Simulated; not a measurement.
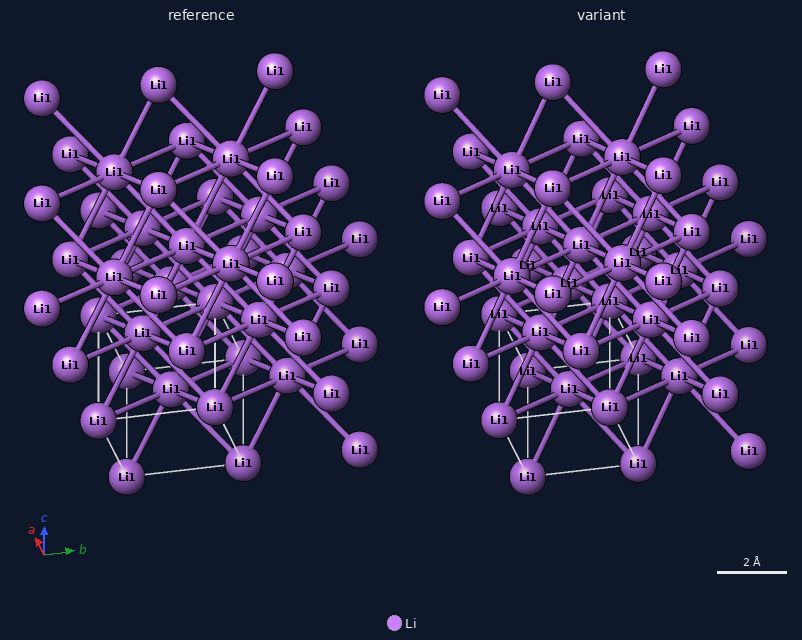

Left: a symmetric starting cell of Li. Right: the same structure after one change, at the same scale. Style: ball-and-stick. Shown: the conventional cell (2 times the calculation's cell), repeated 3 × 2 × 2 with one cell outlined, from a free direction. Lengths and directions refer to the drawn axes.

The calculation used DFT PBE, scalar-relativistic, plane waves, PAW. (plane-wave cutoff 420 eV; k-point mesh 16 × 16 × 16; occupations gaussian; smearing width 0.1 eV; no spin polarisation)

Question: What distinguishes the right structure from the left one?

Answer: The cell is strained by −5.1 % along b and +0.9 % across it (volume −3.5 %), the atoms keeping their fractional coordinates. No relaxation follows. The starting cell wasn't computed here and needn't be at equilibrium, so the pressure needn't be due to the change alone.

Question: How do the computed properties respond?

Answer: The pressure is −0.3 GPa (not all of it need come from the change, since the unchanged cell can be under pressure at this level too). The principal stresses (compression positive) are −0.2 GPa along b and −0.4 GPa across it. All forces vanish by symmetry. Some distances before and after: Li–Li 3.031 → 2.998 Å. The space group (tolerance 0.01 Å) goes from Im-3m (No. 229) to I4/mmm (No. 139).

The PBE single point behind this took 3 s of wall time on one thread (processor not recorded). The program was a development build.
